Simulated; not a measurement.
## A series of single points on SnO2

System: SnO2 (I4/m, 12 atoms in the cell).
Method: DFT LDA, scalar-relativistic, plane waves, PAW, PAW set soft_1, no spin polarisation.

The 5 runs differ only in the geometry, by a strain of the cell at fixed fractional positions. Against run 3, the strain is εxx = η and εyy = η. The structure derives from a Materials Project entry.

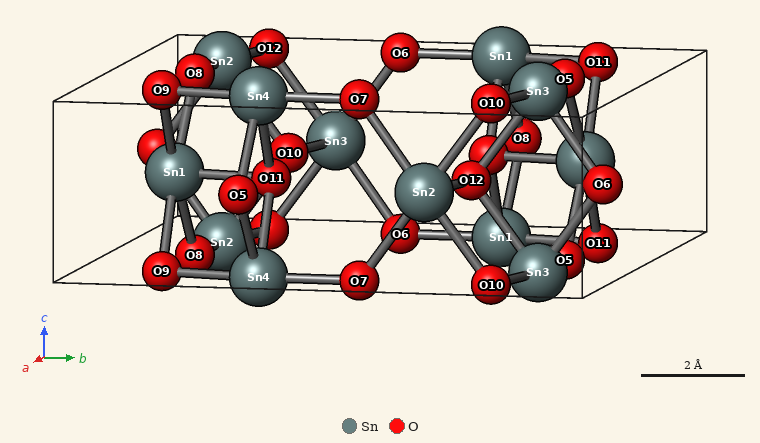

Figure 1. The structure of run 3 (ball-and-stick view of the cell 2 times as large as that of the calculation, set on its symmetry axes, seen slightly off an axis; atoms are numbered from 1 in the order of the input).

## Input of run 3
```yaml
crystal:
  lattice:
    - [-5.2884188674, 5.2884188674, 1.77745]
    - [5.2884188674, -5.2884188674, 1.77745]
    - [5.2884188674, 5.2884188674, -1.77745]
  atoms:
    - { symbol: Sn, position: [0.3492364739, 0.1657776777, 0.5150141516] }
    - { symbol: Sn, position: [0.8342223223, 0.3492364739, 0.1834587963] }
    - { symbol: Sn, position: [0.1657776777, 0.6507635261, 0.8165412037] }
    - { symbol: Sn, position: [0.6507635261, 0.8342223223, 0.4849858484] }
    - { symbol: O, position: [0.1598071627, 0.4589293127, 0.6187364754] }
    - { symbol: O, position: [0.5410706873, 0.1598071627, 0.70087785] }
    - { symbol: O, position: [0.4589293127, 0.8401928373, 0.29912215] }
    - { symbol: O, position: [0.8401928373, 0.5410706873, 0.3812635246] }
    - { symbol: O, position: [0.8438354672, 0.7905350342, 0.6343705014] }
    - { symbol: O, position: [0.2094649658, 0.8438354672, 0.053300433] }
    - { symbol: O, position: [0.1561645328, 0.2094649658, 0.3656294986] }
    - { symbol: O, position: [0.7905350342, 0.1561645328, 0.946699567] }
basis:
  ecutwfc: 520.0
kpoints:
  mp_grid: { grid: [10, 10, 10] }
hamiltonian:
  xc: lda
  pseudopotentials: { kind: paw, paw: { folder: soft_1 } }
scf:
  occupations: { method: gaussian, width: 0.05 }
output:
  forces: true
  stress: true
  eigenvalues: true
```

Command:
```bash
dft run input.yaml --threads 4 --pin off --max-ram 8192MiB --backend cpu --events-out ev --progress --plain --runs-dir out
```

Run 4 differs from it as follows:
```diff
-    - [-5.2884188674, 5.2884188674, 1.77745]
-    - [5.2884188674, -5.2884188674, 1.77745]
-    - [5.2884188674, 5.2884188674, -1.77745]
+    - [-5.4735, 5.4735, 1.77745]
+    - [5.4735, -5.4735, 1.77745]
+    - [5.4735, 5.4735, -1.77745]
```

## Results, with one run withheld

```csv
run,strain parameter η (%),"free energy per atom, from the lowest run given (meV)",pressure (GPa),gap on the mesh (eV)
1,−6.9996,40.50,3.62,1.70
2,−3.5005,0.00,−7.70,1.30
3,0.0000,38.50,−15.11,0.95
4,3.4997,?,?,?
5,6.9998,266.10,−22.46,0.38
```

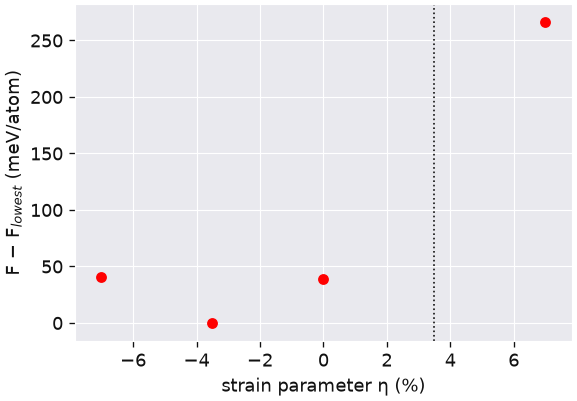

Figure 2. Free energy per atom of the runs given; the dotted line marks run 4.

What should run 4 give?

A quadratic polynomial in the coordinate, fitted to the 4 runs given, misses them by at most 6.28 meV per atom. With x = η + 0.8751, it reads F = 21.344 + 12.098 x + 2.4232 x² (meV per atom). At run 4 it gives 120.65 meV per atom, and the run itself gives 132.86. The fit has its minimum at η = −3.3714 %. The gap on the mesh goes, without turning, from 1.70 eV in run 1 to 0.38 eV in run 5; run 4 has 0.62 eV. These are gaps of this functional on this mesh, which can miss the band edges; they aren't the measured gap.

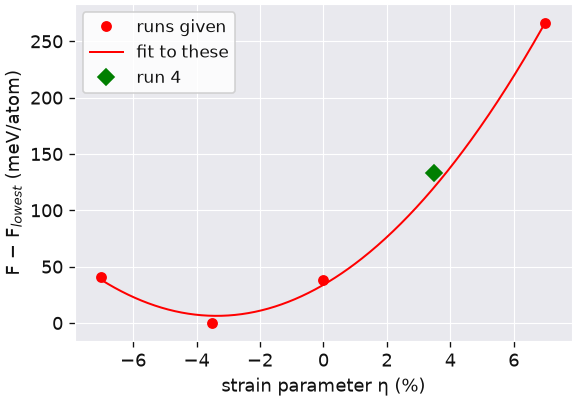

Figure 3. The fit and the withheld run.

## Output, shortened to warnings, some set-up lines, iterations and results (run 4)
```
Warning: [file] the record states the generating functional pbe (its physics header spells it `PBE`), which answers neither for hamiltonian.xc's functional nor for the lda family's — results may be inconsistent (PPs are generated against a specific XC)
Warning: [file] the record states the generating functional pbe (its physics header spells it `PBE`), which answers neither for hamiltonian.xc's functional nor for the lda family's — results may be inconsistent (PPs are generated against a specific XC)
Basis set: ecut = 520 eV, 5775 PW (Γ), FFT grids on a1+a2, a2, a3
Symmetry: 8 space group operations
k-points: 144 of 1000
Initial density: superposition of atomic densities (chi_scale 0.1, normalization cell, long waves kept (reshape's long-wave potential 0.23 eV rms))
[...]
SCF iter   1: F=—  HF=-27957.597943 eV  |F-HF|=—  |Δ(HF+E_count)|=         —  Δρ=4.89e-2  dr2=3.15e0  ethr=3.10e-3  ⟨swp⟩=5.9  Hψ=37673  notcnv=0  defer=116
SCF iter   2: F=—  HF=-27956.864633 eV  |F-HF|=—  |Δ(HF+E_count)|=   7.33e-1  Δρ=2.54e-2  dr2=8.44e-1  ethr=3.03e-3  ⟨swp⟩=2.1  Hψ=12311  notcnv=0  defer=952
SCF iter   3: F=—  HF=-27956.698105 eV  |F-HF|=—  |Δ(HF+E_count)|=   1.67e-1  Δρ=1.28e-2  dr2=3.42e-1  ethr=8.12e-4  ⟨swp⟩=3.2  Hψ=16137  notcnv=0  defer=376
SCF iter   4: F=—  HF=-27956.638469 eV  |F-HF|=—  |Δ(HF+E_count)|=   5.96e-2  Δρ=3.31e-3  dr2=2.16e-2  ethr=3.29e-4  ⟨swp⟩=2.0  Hψ=13058  notcnv=0  defer=576
SCF iter   5: F=—  HF=-27956.637550 eV  |F-HF|=—  |Δ(HF+E_count)|=   9.19e-4  Δρ=1.17e-3  dr2=2.69e-3  ethr=2.08e-5  ⟨swp⟩=2.0  Hψ=12396  notcnv=0  defer=576
SCF iter   6: F=—  HF=-27956.638079 eV  |F-HF|=—  |Δ(HF+E_count)|=   5.28e-4  Δρ=4.12e-4  dr2=5.42e-4  ethr=2.59e-6  ⟨swp⟩=2.0  Hψ=11728  notcnv=0  defer=576
SCF iter   7: F=—  HF=-27956.638459 eV  |F-HF|=—  |Δ(HF+E_count)|=   3.81e-4  Δρ=9.07e-5  dr2=5.71e-5  ethr=5.21e-7  ⟨swp⟩=2.0  Hψ=10991  notcnv=0  defer=576
SCF iter   8: F=—  HF=-27956.638596 eV  |F-HF|=—  |Δ(HF+E_count)|=   1.37e-4  Δρ=3.23e-5  dr2=6.62e-6  ethr=5.49e-8  ⟨swp⟩=2.0  Hψ=11046  notcnv=0  defer=576
SCF iter   9: F=—  HF=-27956.638615 eV  |F-HF|=—  |Δ(HF+E_count)|=   1.91e-5  Δρ=7.90e-6  dr2=2.40e-7  ethr=6.36e-9  ⟨swp⟩=2.1  Hψ=11739  notcnv=0  defer=576
SCF iter  10: F=-27956.638616 eV  HF=-27956.638616 eV  |F-HF|=3.50e-8  |Δ(HF+E_count)|=   7.38e-7  Δρ=1.64e-6  dr2=9.37e-9  ethr=9.62e-11  ⟨swp⟩=12.5  Hψ=41050  notcnv=0
SCF 1 converged in 10 iterations: F = -27956.638616 eV  dr2 = 9.37e-9
SCF converged after 10 iterations
Free energy (F): -27956.638616 eV
Harris-Foulkes:  -27956.638616 eV  (|F-HF|=3.50e-8)
Internal energy: -27956.638616 eV  (E = F + TS)
E sigma→0 (E₀):  -27956.638616 eV
Fermi energy:    3.743298 eV
--- Per-component energies (eV) ---
  E_band       = -804.674379
  E_kinetic    = 1985.288242
  E_local      = -11063.452450  (includes V_loc(G=0)·N_el)
  E_nonlocal   = 1028.529722
  E_hartree    = 4969.931525
  E_xc         = -1046.892662
  E_vxc        = -1028.946769  (∫ρ·V_xc dr)
  E_paw        = -18121.146930  (= ΣΔE_a)
  E_vpaw       = -1665.957936  (= ΣTr[D̂ρ^β])
  E_aug_tail   = 0.002003  (compensation charges beyond the density's cutoff)
  E_ewald      = -5711.373002
  E_core_change = 2.474936  (= ΣΔE_core)
  E_smearing   = -0.000000  (= −TS)
  E_closure    = -0.000000  (closes the sum)
  Σ components = -27956.638616   (vs F -27956.638616, Δ=0.00e0)
--- Forces (eV/Å), atoms counted from 1 ---
  atom   1  Sn     0.24590526    -0.09975167    -0.00000000
  atom   2  Sn    -0.09975167    -0.24590526     0.00000000
  atom   3  Sn     0.09975167     0.24590526     0.00000000
  atom   4  Sn    -0.24590526     0.09975167    -0.00000000
  atom   5  O     -0.01354651    -0.05732595    -0.00000000
  atom   6  O     -0.05732595     0.01354651     0.00000000
  atom   7  O      0.05732595    -0.01354651     0.00000000
  atom   8  O      0.01354651     0.05732595     0.00000000
  atom   9  O     -1.06083930    -1.08016852     0.00000000
  atom  10  O     -1.08016852     1.06083930     0.00000000
  atom  11  O      1.06083930     1.08016852     0.00000000
  atom  12  O      1.08016852    -1.06083930     0.00000000
  max |Σ_I F_I| component: 1.22e-19 eV/Å
--- Stress (GPa, compression-positive) ---
      -15.509799       0.000000       0.000000
       -0.000000     -15.509799       0.000000
        0.000000      -0.000000     -28.241857
  P = ⅓ Tr σ = -19.7538 GPa (-197.538 kbar)
```

The program warns: the PAW datasets were made with another functional.

Timing: 5 timed runs behind this (LDA single point; inputs of 12 atoms) took 22 to 28 s of wall time each (median 28 s), on 4 threads of AMD EPYC 7R43 (Zen 3). The hosts were shared with other jobs. The program was a development build.
